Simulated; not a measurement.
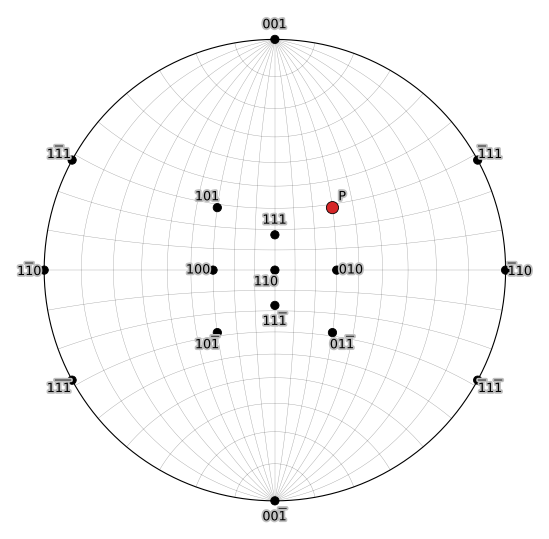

For ZrSeS, coordinates from a relaxation at a target pressure of 2 GPa with the program, DFT r2SCAN, scalar-relativistic, plane waves, PAW: stereographic projection of plane normals (upper hemisphere) centred on (1 1 0). Symmetry computed with spglib at a tolerance of 0.002 Å; standard conventional cell.

a = 3.714 Å, b = 3.714 Å, c = 5.927 Å, α = 90.00°, β = 90.00°, γ = 120.00°.

Q: Index the pole marked P.

A: P is (0 1 1), in four indices (0 1 −1 1), 40.4° from the centre.

Q: What is the angle between the normals of (−1 1 0) and (1 1 −1), and what are their d_hkl = 1/|g|?

A: 90.0°; d = 3.216 Å and 1.772 Å.

The run behind this (3 atoms in its input) took 4.8 min of wall time on one thread (processor not recorded). The program was a development build.
